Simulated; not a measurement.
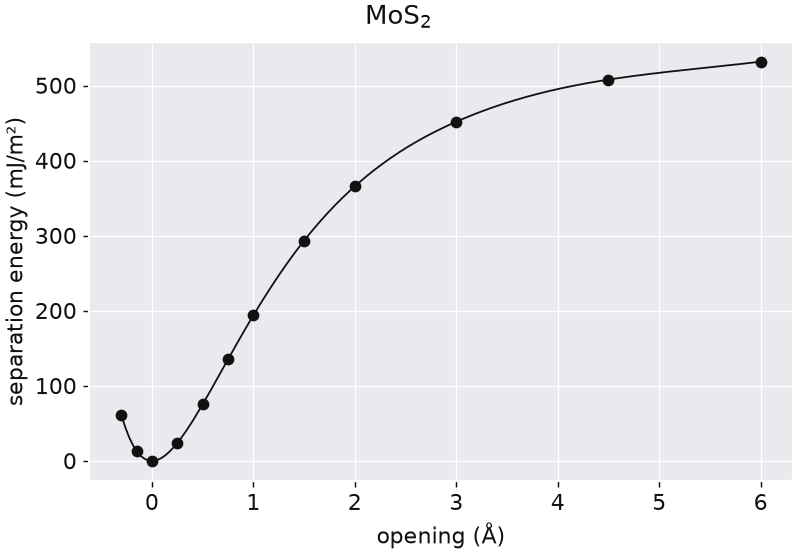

The plot gives the computed separation energy against opening for MoS₂, space group R3m (No. 160).

Starting cell:
```xyz
9
Lattice="-1.5765 -2.7305 0.0000 1.5765 -2.7305 0.0000 0.0000 0.0000 17.9896" Properties=species:S:1:pos:R:3 pbc="T T T"
Mo    0.0000   -5.4611   14.9919
Mo    0.0000   -1.8204    2.9989
Mo    0.0000   -3.6407    8.9954
S     0.0000   -5.4611   10.5583
S     0.0000   -1.8204   16.5548
S     0.0000   -3.6407    4.5617
S     0.0000   -5.4611    7.4310
S     0.0000   -1.8204   13.4276
S     0.0000   -3.6407    1.4345
```

Calculation: rigid opening of a crystal across a plane by lengthening cell vector c along the normal, one cut a cell, unrelaxed, by plane-wave density functional theory with PAW datasets, free energies less that of the undisturbed cell; scalar-relativistic. Level: PBE with D3(BJ), no spin polarisation.

wave cutoff 420 eV; k mesh 10×10×2; occupations Gaussian; smearing width 0.05 eV; k shift (0, 0, 0) (mesh steps); start relaxed; height of the cut 0 (fraction of cell vector c).

From this curve and the settings, what does the calculation give for the traction and gap on the k mesh at the same points?

The traction goes from −4.70 GPa at opening −0.30 Å to 0.11 GPa at 6.00 Å, not monotonically, with a high of 2.42 GPa at 0.75 Å. The gap on the k mesh stays open and runs from 0.629 eV at opening −0.30 Å to 1.004 eV at 6.00 Å, with its largest value, 1.004 eV, at 4.50 Å.

| opening (Å) | traction (GPa) | gap on the k mesh (eV) |
| --- | --- | --- |
| −0.30 | −4.70 | 0.629 |
| −0.15 | −1.87 | 0.727 |
| 0.00 | −0.01 | 0.789 |
| 0.25 | 1.68 | 0.852 |
| 0.50 | 2.32 | 0.892 |
| 0.75 | 2.42 | 0.920 |
| 1.00 | 2.26 | 0.942 |
| 1.50 | 1.71 | 0.970 |
| 2.00 | 1.21 | 0.986 |
| 3.00 | 0.59 | 1.000 |
| 4.50 | 0.23 | 1.004 |
| 6.00 | 0.11 | 1.004 |

Timing: 12 of the runs behind this (PBE+D3(BJ) single point; inputs of 9 atoms) took 3.4 to 6.5 s of wall time each (median 4.6 s), on 2 threads of Intel Xeon 6975P-C (Granite Rapids). Launch command: `dft run input.yaml --threads 2 --pin off --max-ram 5120MiB --backend cpu --events-out ev --progress --plain --runs-dir out`. The hosts were shared, so the times are rough. The program was a development build.
